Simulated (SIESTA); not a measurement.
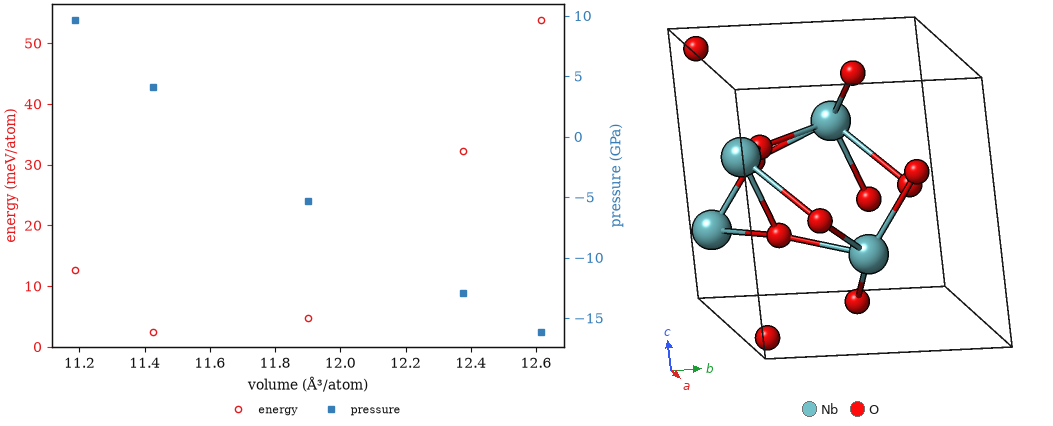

The picture above shows the energy and pressure against volume for Nb₂O₅, space group C2 (No. 5). The conventional cell is drawn beside the plot.

Cell as given: a = 4.056 Å, b = 4.056 Å, c = 5.845 Å, α = 111.41°, β = 111.41°, γ = 80.70°; 7 atoms.

Method: DFT in numerical atomic orbitals with pseudopotentials, no spin polarisation; energies at scaled volumes of the given cell, shape and fractions fixed, counted from the fit's minimum, third-order Birch-Murnaghan fit (SIESTA 5.4.2). Level: PBEsol.

- k mesh: 5×5×4
- occupations: Fermi–Dirac
- smearing width: 0.05 eV
- potentials: PseudoDojo 0.4 standard, converted to PSML, two zetas on semicore shells
- program settings: basis DZP, mesh cutoff 800 Ry

The points at volume 11.66 Å³/atom and 12.14 Å³/atom are left out of the plot. What values does the calculation give there?

```
volume (Å³/atom)  energy (meV/atom)  pressure (GPa)
           11.66               0.12           -0.85
           12.14              15.67           -9.32
```

Caveats: mulliken charges of long orbitals; the atomic fractions, and in a volume scan the shape, are frozen while scaling, which makes layered, chain and framework solids too stiff.

Run time: the PBEsol equation of state behind this (7 atoms in its input) needed 16 min of wall time on one thread of Arm Neoverse V1. The host was shared with other jobs.
